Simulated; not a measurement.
Geometry relaxation of TaN (part 1 of 2)

The run: geometry relaxation of TaN (slab, 8 atoms in the cell). Method and program: DFT r2SCAN, scalar-relativistic, plane waves, PAW, no spin polarisation.

The structure derives from an entry of the Crystallography Open Database. The input holds or restrains some coordinates. It belongs to a series of runs on one base structure; here: clean slab, lower half held.

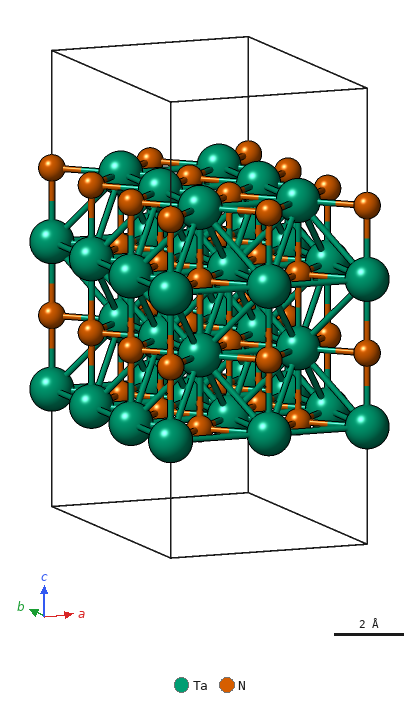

Figure 1. The input geometry (ball-and-stick view of the 2 × 3 repeat of the cell, with the vacuum cut short, seen slightly off an axis). An atom can appear more than once, as a periodic image. Near neighbours in the periodic cell (some may lie outside the picture): Ta has 5 N at 2.20 Å and 8 Ta at 3.11 Å; N has 5 Ta at 2.20 Å; Ta has 6 N at 2.20 Å and 12 Ta at 3.11 Å; N has 6 Ta at 2.20 Å.

## Input
```yaml
crystal:
  lattice:
    - [3.1088180366, 0.0, 0.0]
    - [0.0, 3.1088180366, 0.0]
    - [0.0, 0.0, 23.5947989454]
  atoms:
    - { symbol: Ta, position: [0.0, 0.0, 0.3602488845] }
    - { symbol: "N", position: [0.5, 0.5, 0.3602488845] }
    - { symbol: Ta, position: [0.5, 0.5, 0.4534162948] }
    - { symbol: "N", position: [0.0, 0.0, 0.4534162948] }
    - { symbol: Ta, position: [0.0, 0.0, 0.5465837052] }
    - { symbol: "N", position: [0.5, 0.5, 0.5465837052] }
    - { symbol: Ta, position: [0.5, 0.5, 0.6397511155] }
    - { symbol: "N", position: [0.0, 0.0, 0.6397511155] }
basis:
  ecutwfc: 500
kpoints:
  mp_grid: { grid: [9, 9, 1] }
hamiltonian:
  xc: r2scan
scf:
  occupations: { method: gaussian, width: 0.1 }
output:
  forces: true
  eigenvalues: true
  write_density: true
  write_potential: true
  elf: true
  volumetric_format: npy
relax:
  adjacent_minimum: "off"
  f_tol: 0.03
  max_steps: 70
  constraints: [{ sites: [0, 1, 2, 3] }]
efield:
  axis: 3
  dipole_correction: true
  ramp_width: 0.04
```

Launch command:
```bash
dft run input.yaml --threads 2 --pin off --max-ram 5120MiB --backend cpu --events-out ev --progress --plain --runs-dir out
```

## Output
```
Engine: dft, x86_64-unknown-linux-gnu
Pseudopotentials: kind: paw
Pseudopotential: Ta, paw, valence charge 13, recommended cutoff 500 eV (meta_gga), Ta.paw
Pseudopotential: N, paw, valence charge 5, recommended cutoff 500 eV (meta_gga), N.paw
Functional definition: r2SCAN
  parameter k0 = 0.174
  parameter k1 = 0.065
  parameter a1 = 4.9479
  exchange = r2scan_x(k0 = k0, k1 = k1, a1 = a1)
  correlation = r2scan_c
Crystal: 8 atoms, lattice volume = 228.038 Å³
Basis set: ecut = 500 eV, 5803 PW (Γ), exchange–correlation on 96×96×720 points (64 copies of the dense FFT grid, shifted against one another)
Bands: 44, of which v1, the nominal top of the filled ones, is band 36 counted from 1 (35 counted from 0)
Symmetry: 8 space group operations
k-points: 15 of 81
Non-local potential: Ta, projectors of the file, l = 0: 3, l = 1: 2, l = 2: 2, l = 3: 1
Non-local potential: N, projectors of the file, l = 0: 2, l = 1: 2, l = 2: 1
PAW form: soft (Blöchl's): semilocal exchange-correlation on the pseudo side does not see the compensation charge
PAW frozen core: Ta, regenerated for the run's functional (the file was generated under x = pbe(κ = 0.804, μ = 0.2195149727645171), c = pbe(β = 0.06672455060314922))
PAW frozen core: N, regenerated for the run's functional (the file was generated under x = pbe(κ = 0.804, μ = 0.2195149727645171), c = pbe(β = 0.06672455060314922))
PAW one-centre angular grid: Ta, 590 points (default); XC on 160 Gauss nodes
PAW one-centre angular grid: N, 302 points (default); XC on 160 Gauss nodes
Initial density: superposition of atomic densities (neutral atoms: chi_scale 0, normalization atom), corrected by the library's trained network
Initial wavefunctions: pseudopotential atomic-orbital guess
Functional: x = r2scan, c = r2scan; τ floored in thin density (d = 2e-4 eV/Å³)
SCF iter   1: F=—  HF=-41321.907766 eV  |F-HF|=—  |Δ(HF+E_count)|=         —  Δρ=6.75e-3  dr2=6.29e-1  dr2_τ=4.57e-1  ethr=1.77e-3  p=0.000 e·Å  D=1.85e-13 V/Å  ΔV_dip=-0.00 eV  dr2_dipole=5.31e-6  V_vac-E_F(+/−)=3.57/3.57 eV  ⟨swp⟩=9.0  Hψ=3474  notcnv=0
efield: sawtooth ramp at fractional position 0.9800 (placed from the atoms, in the widest stretch of the axis that holds none; the zero of the levels goes with the place), width 0.0400; the density the first Hamiltonian is built on has a dipole p = 0.000 e·Å; the dipole correction subtracts the counter field D = 1.85e-13 V/Å, which shifts the + side's vacuum level by -0.00 eV against the − side's; the planar-averaged density in the ramp window peaks in size at 1.2e-5 e/Å³
preconditioner: auto → LDOS  [metal: Δε(μ)=0.050 eV  Ē_g=9.540 eV  σ=0.100 eV  W_gap=0.27  n_scr=44 (ndim 8)  ℏωp=15.6 eV  f_vac=0.555  D(μ)=4.64/eV (n_scr^D=14)  β→1.0]
SCF iter   2: F=—  HF=-41322.121857 eV  |F-HF|=—  |Δ(HF+E_count)|=   2.14e-1  Δρ=3.06e-3  dr2=3.42e-2  dr2_τ=7.27e-3  ethr=8.74e-4  p=0.000 e·Å  D=3.06e-5 V/Å  ΔV_dip=-0.00 eV  dr2_dipole=4.96e-6  V_vac-E_F(+/−)=3.49/3.49 eV  ⟨swp⟩=3.4  Hψ=1083  notcnv=0  defer=29
SCF iter   3: F=—  HF=-41322.121246 eV  |F-HF|=—  |Δ(HF+E_count)|=   6.10e-4  Δρ=1.00e-3  dr2=2.32e-3  dr2_τ=8.27e-4  ethr=4.75e-5  p=0.000 e·Å  D=1.98e-6 V/Å  ΔV_dip=-0.00 eV  dr2_dipole=2.32e-8  V_vac-E_F(+/−)=3.54/3.54 eV  ⟨swp⟩=2.5  Hψ=1197  notcnv=0  defer=29
SCF iter   4: F=—  HF=-41322.121830 eV  |F-HF|=—  |Δ(HF+E_count)|=   5.84e-4  Δρ=2.16e-4  dr2=3.14e-4  dr2_τ=1.58e-5  ethr=3.23e-6  p=0.000 e·Å  D=1.01e-5 V/Å  ΔV_dip=-0.00 eV  dr2_dipole=9.75e-8  V_vac-E_F(+/−)=3.55/3.55 eV  ⟨swp⟩=3.0  Hψ=1356  notcnv=0  defer=29
SCF iter   5: F=—  HF=-41322.121870 eV  |F-HF|=—  |Δ(HF+E_count)|=   3.93e-5  Δρ=9.20e-5  dr2=4.66e-5  dr2_τ=3.78e-6  ethr=4.36e-7  p=0.000 e·Å  D=7.51e-7 V/Å  ΔV_dip=-0.00 eV  dr2_dipole=1.94e-8  V_vac-E_F(+/−)=3.56/3.56 eV  ⟨swp⟩=2.9  Hψ=1163  notcnv=0  defer=29
SCF iter   6: F=-41322.121882 eV  HF=-41322.121889 eV  |F-HF|=6.69e-6  |Δ(HF+E_count)|=   1.93e-5  Δρ=3.01e-5  dr2=1.17e-5  dr2_τ=2.13e-7  ethr=3.12e-8  p=0.000 e·Å  D=2.71e-6 V/Å  ΔV_dip=-0.00 eV  dr2_dipole=4.73e-9  V_vac-E_F(+/−)=3.57/3.57 eV  ⟨swp⟩=25.1  Hψ=8510  notcnv=0
SCF 1 converged in 6 iterations: F = -41322.121882 eV  dr2 = 1.17e-5
  greatest PAW one-centre occupation: 0.998 electrons in one spin orbital (limit 2), on the Ta atom at site 4 (counted from 0), in its partial waves of l = 0
relax step   1: F+E_penalty+E_count = -41322.12188229 eV  Δ(F+E_penalty+E_count) = +0.000e0 eV  max|allowed force component| = 2.215e0 eV/Å  Δτ_max = 0.0000 Å  (6 SCF iters, dr2 threshold 2.25e-5 eV, accepted)
Initial density: handed on by an earlier stage of this run
Initial wavefunctions: those handed on with the density
iter 1 solved again at ethr=9.68e-4 eV; its pass at ethr=3.10e-3 eV (dr2=6.97e-1 eV) is discarded
SCF iter   1: F=—  HF=-41322.063200 eV  |F-HF|=—  |Δ(HF+E_count)|=         —  Δρ=8.94e-3  dr2=7.82e-1  dr2_τ=2.00e0  ethr=9.68e-4  p=0.000 e·Å  D=2.87e-6 V/Å  ΔV_dip=-0.00 eV  dr2_dipole=8.23e-2  V_vac-E_F(+/−)=3.65/3.65 eV  ⟨swp⟩=1.7  Hψ=2656  notcnv=0  defer=35
efield: sawtooth ramp at fractional position 0.9800 (handed on by an earlier solve), width 0.0400; the density the first Hamiltonian is built on has a dipole p = 0.000 e·Å; the dipole correction subtracts the counter field D = 2.87e-6 V/Å, which shifts the + side's vacuum level by -0.00 eV against the − side's; the planar-averaged density in the ramp window peaks in size at 9.8e-7 e/Å³
eigensolver tolerance schedule calibrated: the retry pair's looser diagonalisation under-reported the residual by θ = 0.11 (0.22/decade); ethr = c·dr2/N_el runs at the constant in force after the calibration composes with the one it found (an armed cap, an earlier calibration), c = 2.1e-2
preconditioner: auto → LDOS  [metal: Δε(μ)=0.067 eV  Ē_g=9.619 eV  σ=0.100 eV  W_gap=0.36  n_scr=44 (ndim 8)  ℏωp=15.6 eV  f_vac=0.556  D(μ)=3.54/eV (n_scr^D=12)  β→1.0]
SCF iter   2: F=—  HF=-41322.524651 eV  |F-HF|=—  |Δ(HF+E_count)|=   4.61e-1  Δρ=5.08e-3  dr2=1.80e-1  dr2_τ=1.28e-2  ethr=2.34e-4  p=0.035 e·Å  D=2.76e-2 V/Å  ΔV_dip=-0.65 eV  dr2_dipole=1.43e-2  V_vac-E_F(+/−)=3.06/3.71 eV  ⟨swp⟩=3.8  Hψ=1515  notcnv=0  defer=35
SCF iter   3: F=—  HF=-41322.504215 eV  |F-HF|=—  |Δ(HF+E_count)|=   2.04e-2  Δρ=1.39e-3  dr2=1.24e-2  dr2_τ=6.52e-4  ethr=5.36e-5  p=0.030 e·Å  D=2.40e-2 V/Å  ΔV_dip=-0.57 eV  dr2_dipole=9.60e-5  V_vac-E_F(+/−)=3.15/3.72 eV  ⟨swp⟩=2.9  Hψ=1449  notcnv=0  defer=35
SCF iter   4: F=—  HF=-41322.503276 eV  |F-HF|=—  |Δ(HF+E_count)|=   9.40e-4  Δρ=3.37e-4  dr2=7.89e-4  dr2_τ=2.49e-5  ethr=3.71e-6  p=0.036 e·Å  D=2.83e-2 V/Å  ΔV_dip=-0.67 eV  dr2_dipole=1.07e-7  V_vac-E_F(+/−)=3.06/3.73 eV  ⟨swp⟩=3.1  Hψ=1432  notcnv=0  defer=35
SCF iter   5: F=—  HF=-41322.503416 eV  |F-HF|=—  |Δ(HF+E_count)|=   1.40e-4  Δρ=9.79e-5  dr2=7.60e-5  dr2_τ=2.92e-6  ethr=2.36e-7  p=0.039 e·Å  D=3.06e-2 V/Å  ΔV_dip=-0.72 eV  dr2_dipole=2.63e-5  V_vac-E_F(+/−)=3.02/3.74 eV  ⟨swp⟩=3.0  Hψ=1256  notcnv=0  defer=35
SCF iter   6: F=-41322.503416 eV  HF=-41322.503419 eV  |F-HF|=2.60e-6  |Δ(HF+E_count)|=   2.91e-6  Δρ=3.46e-5  dr2=6.13e-6  dr2_τ=3.46e-7  ethr=2.27e-8  p=0.039 e·Å  D=3.10e-2 V/Å  ΔV_dip=-0.73 eV  dr2_dipole=3.24e-6  V_vac-E_F(+/−)=3.02/3.75 eV  ⟨swp⟩=28.0  Hψ=8896  notcnv=0
SCF 2 converged in 6 iterations: F = -41322.503416 eV  dr2 = 6.13e-6
  greatest PAW one-centre occupation: 0.998 electrons in one spin orbital (limit 2), on the Ta atom at site 6 (counted from 0), in its partial waves of l = 0
relax step   2: F+E_penalty+E_count = -41322.50341623 eV  Δ(F+E_penalty+E_count) = -3.815e-1 eV  max|allowed force component| = 8.320e-1 eV/Å  Δτ_max = 0.1253 Å  (6 SCF iters, dr2 threshold 1.00e-4 eV, accepted)
iter 1 solved again at ethr=6.61e-4 eV; its pass at ethr=3.10e-3 eV (dr2=4.76e-1 eV) is discarded
SCF iter   1: F=—  HF=-41322.529659 eV  |F-HF|=—  |Δ(HF+E_count)|=         —  Δρ=6.92e-3  dr2=5.94e-1  dr2_τ=6.81e-1  ethr=6.61e-4  p=0.039 e·Å  D=3.10e-2 V/Å  ΔV_dip=-0.73 eV  dr2_dipole=2.45e-1  V_vac-E_F(+/−)=3.02/3.75 eV  ⟨swp⟩=2.1  Hψ=2471  notcnv=0  defer=27
efield: sawtooth ramp at fractional position 0.9800 (handed on by an earlier solve), width 0.0400; the density the first Hamiltonian is built on has a dipole p = 0.039 e·Å; the dipole correction subtracts the counter field D = 3.10e-2 V/Å, which shifts the + side's vacuum level by -0.73 eV against the − side's; the planar-averaged density in the ramp window peaks in size at 2.3e-6 e/Å³
eigensolver tolerance schedule calibrated: the retry pair's looser diagonalisation under-reported the residual by θ = 0.20 (0.30/decade); ethr = c·dr2/N_el runs at the constant in force after the calibration composes with the one it found (an armed cap, an earlier calibration), c = 1.1e-2
preconditioner: auto → LDOS  [metal: Δε(μ)=0.051 eV  Ē_g=9.516 eV  σ=0.100 eV  W_gap=0.28  n_scr=44 (ndim 8)  ℏωp=15.6 eV  f_vac=0.557  D(μ)=4.50/eV (n_scr^D=14)  β→1.0]
SCF iter   2: F=—  HF=-41322.543507 eV  |F-HF|=—  |Δ(HF+E_count)|=   1.38e-2  Δρ=3.50e-3  dr2=5.34e-2  dr2_τ=3.67e-3  ethr=9.40e-5  p=0.020 e·Å  D=1.55e-2 V/Å  ΔV_dip=-0.37 eV  dr2_dipole=1.73e-2  V_vac-E_F(+/−)=3.38/3.75 eV  ⟨swp⟩=3.7  Hψ=1514  notcnv=0  defer=27
SCF iter   3: F=—  HF=-41322.535508 eV  |F-HF|=—  |Δ(HF+E_count)|=   8.00e-3  Δρ=8.14e-4  dr2=4.20e-3  dr2_τ=2.24e-4  ethr=8.45e-6  p=0.033 e·Å  D=2.60e-2 V/Å  ΔV_dip=-0.61 eV  dr2_dipole=6.22e-4  V_vac-E_F(+/−)=3.15/3.77 eV  ⟨swp⟩=3.1  Hψ=1484  notcnv=0  defer=29
SCF iter   4: F=—  HF=-41322.535312 eV  |F-HF|=—  |Δ(HF+E_count)|=   1.96e-4  Δρ=2.24e-4  dr2=2.98e-4  dr2_τ=2.59e-5  ethr=6.64e-7  p=0.031 e·Å  D=2.43e-2 V/Å  ΔV_dip=-0.57 eV  dr2_dipole=5.96e-7  V_vac-E_F(+/−)=3.20/3.78 eV  ⟨swp⟩=3.0  Hψ=1370  notcnv=0  defer=29
SCF iter   5: F=-41322.535300 eV  HF=-41322.535324 eV  |F-HF|=2.38e-5  |Δ(HF+E_count)|=   1.18e-5  Δρ=6.01e-5  dr2=3.36e-5  dr2_τ=1.08e-6  ethr=6.85e-9  p=0.031 e·Å  D=2.49e-2 V/Å  ΔV_dip=-0.59 eV  dr2_dipole=8.05e-6  V_vac-E_F(+/−)=3.20/3.78 eV  ⟨swp⟩=26.1  Hψ=8647  notcnv=0
SCF 3 converged in 5 iterations: F = -41322.535300 eV  dr2 = 3.36e-5
relax step   3: F+E_penalty+E_count = -41322.53530013 eV  Δ(F+E_penalty+E_count) = -3.188e-2 eV  max|allowed force component| = 8.979e-1 eV/Å  Δτ_max = 0.1555 Å  (5 SCF iters, dr2 threshold 4.33e-5 eV, accepted)
SCF iter   1: F=—  HF=-41322.509994 eV  |F-HF|=—  |Δ(HF+E_count)|=         —  Δρ=2.66e-3  dr2=1.81e-1  dr2_τ=1.24e-1  ethr=6.27e-4  p=0.031 e·Å  D=2.49e-2 V/Å  ΔV_dip=-0.59 eV  dr2_dipole=7.09e-2  V_vac-E_F(+/−)=3.18/3.77 eV  ⟨swp⟩=3.9  Hψ=1287  notcnv=0  defer=32
efield: sawtooth ramp at fractional position 0.9800 (handed on by an earlier solve), width 0.0400; the density the first Hamiltonian is built on has a dipole p = 0.031 e·Å; the dipole correction subtracts the counter field D = 2.49e-2 V/Å, which shifts the + side's vacuum level by -0.59 eV against the − side's; the planar-averaged density in the ramp window peaks in size at 1.9e-6 e/Å³
preconditioner: auto → LDOS  [metal: Δε(μ)=0.066 eV  Ē_g=9.521 eV  σ=0.100 eV  W_gap=0.34  n_scr=44 (ndim 8)  ℏωp=15.6 eV  f_vac=0.557  D(μ)=3.83/eV (n_scr^D=12)  β→1.0]
SCF iter   2: F=—  HF=-41322.557761 eV  |F-HF|=—  |Δ(HF+E_count)|=   4.78e-2  Δρ=1.82e-3  dr2=6.31e-2  dr2_τ=2.17e-3  ethr=2.52e-4  p=0.040 e·Å  D=3.16e-2 V/Å  ΔV_dip=-0.74 eV  dr2_dipole=2.20e-2  V_vac-E_F(+/−)=3.05/3.80 eV  ⟨swp⟩=2.0  Hψ=1084  notcnv=0  defer=34
SCF iter   3: F=—  HF=-41322.554510 eV  |F-HF|=—  |Δ(HF+E_count)|=   3.25e-3  Δρ=4.21e-4  dr2=5.48e-4  dr2_τ=7.24e-5  ethr=8.76e-5  p=0.036 e·Å  D=2.86e-2 V/Å  ΔV_dip=-0.67 eV  dr2_dipole=1.59e-5  V_vac-E_F(+/−)=3.11/3.79 eV  ⟨swp⟩=2.0  Hψ=864  notcnv=0  defer=34
SCF iter   4: F=—  HF=-41322.554408 eV  |F-HF|=—  |Δ(HF+E_count)|=   1.02e-4  Δρ=1.93e-4  dr2=1.33e-4  dr2_τ=1.62e-5  ethr=7.61e-7  p=0.036 e·Å  D=2.87e-2 V/Å  ΔV_dip=-0.68 eV  dr2_dipole=1.58e-5  V_vac-E_F(+/−)=3.11/3.79 eV  ⟨swp⟩=3.0  Hψ=1351  notcnv=0  defer=34
SCF iter   5: F=-41322.554401 eV  HF=-41322.554405 eV  |F-HF|=3.50e-6  |Δ(HF+E_count)|=   3.30e-6  Δρ=3.97e-5  dr2=6.25e-6  dr2_τ=7.02e-7  ethr=1.39e-7  p=0.036 e·Å  D=2.86e-2 V/Å  ΔV_dip=-0.68 eV  dr2_dipole=8.76e-8  V_vac-E_F(+/−)=3.11/3.79 eV  ⟨swp⟩=24.5  Hψ=8319  notcnv=0
SCF 4 converged in 5 iterations: F = -41322.554401 eV  dr2 = 6.25e-6
relax step   4: F+E_penalty+E_count = -41322.55440129 eV  Δ(F+E_penalty+E_count) = -1.910e-2 eV  max|allowed force component| = 1.160e-1 eV/Å  Δτ_max = 0.0299 Å  (5 SCF iters, dr2 threshold 1.00e-4 eV, accepted)
SCF iter   1: F=—  HF=-41322.553492 eV  |F-HF|=—  |Δ(HF+E_count)|=         —  Δρ=5.30e-4  dr2=4.03e-3  dr2_τ=5.42e-3  ethr=1.62e-4  p=0.036 e·Å  D=2.86e-2 V/Å  ΔV_dip=-0.68 eV  dr2_dipole=6.90e-4  V_vac-E_F(+/−)=3.12/3.79 eV  ⟨swp⟩=1.5  Hψ=913  notcnv=0  defer=1
efield: sawtooth ramp at fractional position 0.9800 (handed on by an earlier solve), width 0.0400; the density the first Hamiltonian is built on has a dipole p = 0.036 e·Å; the dipole correction subtracts the counter field D = 2.86e-2 V/Å, which shifts the + side's vacuum level by -0.68 eV against the − side's; the planar-averaged density in the ramp window peaks in size at 1.8e-6 e/Å³
preconditioner: auto → LDOS  [metal: Δε(μ)=0.033 eV  Ē_g=9.530 eV  σ=0.100 eV  W_gap=0.18  n_scr=44 (ndim 8)  ℏωp=15.6 eV  f_vac=0.558  D(μ)=4.00/eV (n_scr^D=12)  β→1.0]
SCF iter   2: F=—  HF=-41322.555422 eV  |F-HF|=—  |Δ(HF+E_count)|=   1.93e-3  Δρ=4.25e-4  dr2=1.50e-3  dr2_τ=6.27e-5  ethr=5.59e-6  p=0.039 e·Å  D=3.06e-2 V/Å  ΔV_dip=-0.72 eV  dr2_dipole=7.15e-6  V_vac-E_F(+/−)=3.07/3.79 eV  ⟨swp⟩=2.5  Hψ=1221  notcnv=0  defer=1
SCF iter   3: F=—  HF=-41322.555120 eV  |F-HF|=—  |Δ(HF+E_count)|=   3.03e-4  Δρ=7.95e-5  dr2=2.11e-5  dr2_τ=3.99e-6  ethr=2.09e-6  p=0.037 e·Å  D=2.91e-2 V/Å  ΔV_dip=-0.69 eV  dr2_dipole=1.51e-6  V_vac-E_F(+/−)=3.10/3.79 eV  ⟨swp⟩=2.1  Hψ=1019  notcnv=0  defer=1
SCF iter   4: F=—  HF=-41322.555190 eV  |F-HF|=—  |Δ(HF+E_count)|=   6.98e-5  Δρ=2.97e-5  dr2=5.11e-6  dr2_τ=2.81e-7  ethr=2.93e-8  p=0.037 e·Å  D=2.92e-2 V/Å  ΔV_dip=-0.69 eV  dr2_dipole=2.16e-6  V_vac-E_F(+/−)=3.10/3.79 eV  ⟨swp⟩=3.0  Hψ=1180  notcnv=0  defer=1
SCF iter   5: F=—  HF=-41322.555190 eV  |F-HF|=—  |Δ(HF+E_count)|=   2.68e-7  Δρ=9.56e-6  dr2=7.56e-7  dr2_τ=3.01e-8  ethr=7.10e-9  p=0.037 e·Å  D=2.91e-2 V/Å  ΔV_dip=-0.69 eV  dr2_dipole=2.26e-7  V_vac-E_F(+/−)=3.10/3.79 eV  ⟨swp⟩=2.0  Hψ=863  notcnv=0  defer=1
SCF iter   6: F=—  HF=-41322.555190 eV  |F-HF|=—  |Δ(HF+E_count)|=   6.90e-9  Δρ=3.79e-6  dr2=1.03e-7  dr2_τ=6.02e-9  ethr=1.05e-9  p=0.037 e·Å  D=2.91e-2 V/Å  ΔV_dip=-0.69 eV  dr2_dipole=1.68e-8  V_vac-E_F(+/−)=3.10/3.79 eV  ⟨swp⟩=2.0  Hψ=967  notcnv=0  defer=1
SCF iter   7: F=-41322.555190 eV  HF=-41322.555190 eV  |F-HF|=1.90e-8  |Δ(HF+E_count)|=   4.00e-9  Δρ=1.50e-6  dr2=2.19e-8  dr2_τ=7.00e-10  ethr=1.39e-10  p=0.037 e·Å  D=2.91e-2 V/Å  ΔV_dip=-0.69 eV  dr2_dipole=8.13e-9  V_vac-E_F(+/−)=3.10/3.79 eV  ⟨swp⟩=20.4  Hψ=6202  notcnv=0
SCF 5 converged in 7 iterations: F = -41322.555190 eV  dr2 = 2.19e-8
relax step   5: F+E_penalty+E_count = -41322.55518996 eV  Δ(F+E_penalty+E_count) = -7.887e-4 eV  max|allowed force component| = 1.348e-2 eV/Å  Δτ_max = 0.0094 Å  (7 SCF iters, accepted)
iter 1 solved again at ethr=3.05e-11 eV; its pass at ethr=3.10e-3 eV (dr2=2.20e-8 eV) is discarded
SCF iter   1: F=—  HF=-41322.555190 eV  |F-HF|=—  |Δ(HF+E_count)|=         —  Δρ=1.50e-6  dr2=2.19e-8  dr2_τ=7.00e-10  ethr=3.05e-11  p=0.037 e·Å  D=2.91e-2 V/Å  ΔV_dip=-0.69 eV  dr2_dipole=8.12e-9  V_vac-E_F(+/−)=3.10/3.79 eV  ⟨swp⟩=1.0  Hψ=2270  notcnv=0
efield: sawtooth ramp at fractional position 0.9800 (kept from the solve that this one continues, or follows in the run), width 0.0400; the density the first Hamiltonian is built on has a dipole p = 0.037 e·Å; the dipole correction subtracts the counter field D = 2.91e-2 V/Å, which shifts the + side's vacuum level by -0.69 eV against the − side's; the planar-averaged density in the ramp window peaks in size at 1.8e-6 e/Å³
preconditioner: auto → LDOS  [metal: Δε(μ)=0.036 eV  Ē_g=9.528 eV  σ=0.100 eV  W_gap=0.20  n_scr=44 (ndim 8)  ℏωp=15.6 eV  f_vac=0.558  D(μ)=3.98/eV (n_scr^D=12)  β→1.0]
SCF iter   2: F=-41322.555190 eV  HF=-41322.555190 eV  |F-HF|=9.82e-10  |Δ(HF+E_count)|=   5.28e-9  Δρ=1.09e-6  dr2=3.77e-9  dr2_τ=4.12e-10  ethr=3.04e-11  p=0.037 e·Å  D=2.91e-2 V/Å  ΔV_dip=-0.69 eV  dr2_dipole=3.50e-12  V_vac-E_F(+/−)=3.10/3.79 eV  ⟨swp⟩=12.5  Hψ=5064  notcnv=0
SCF 6 converged in 2 iterations: F = -41322.555190 eV  dr2 = 3.77e-9
```

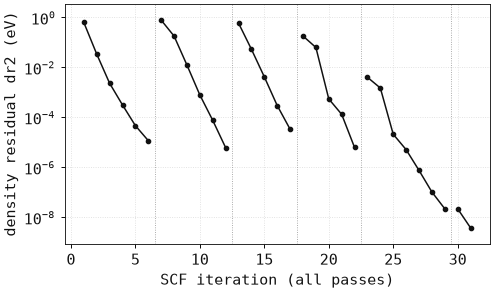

Figure 2. Convergence of the self-consistent field: density residual dr2 against the SCF iteration. Dotted lines part the SCF passes that the log prints in full.

Run time: a run of the r2SCAN relaxation behind this (8 atoms in its input) needed 42 s of wall time on 2 threads of AMD EPYC 9R45 (Zen 5), with a peak memory of 0.94 GiB. The host was shared with other jobs. The program was a development build.
